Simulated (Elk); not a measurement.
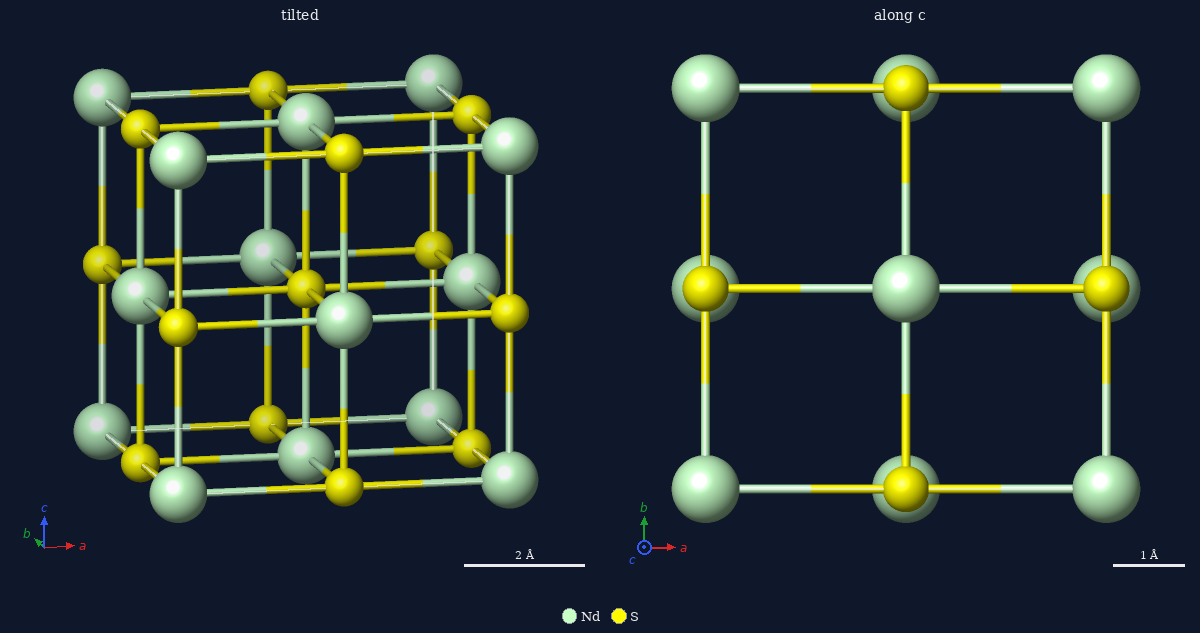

Shown here is a ball-and-stick view of the crystal, taken slightly off an axis and along the c axis. The conventional unit cell is drawn as a box. Cell: a = 5.675 Å, b = 5.675 Å, c = 5.675 Å, α = 90.00°, β = 90.00°, γ = 90.00°.

- The formula is NdS.
- Space group: Fm-3m (No. 225). Lattice: face-centred cubic.
- Its structure type: rock salt (NaCl type).
- Counting shared atoms by their share gives 4 Nd, 4 S, or 8 atoms.
- The neighbours of Nd are six S in an octahedral arrangement at about 2.8 Å. S is surrounded by six Nd in an octahedral arrangement at about 2.8 Å.
- The bonds build a three-dimensional framework.

Starting structure: a structure listed in the Materials Project. The cell was then strained or its atoms displaced on purpose. It was run through Elk as a DFT input.

The Elk run behind this (2 atoms in its input) took 2.3 min of wall time on one thread (processor not recorded). Command: `OMP_NUM_THREADS=1 elk`.
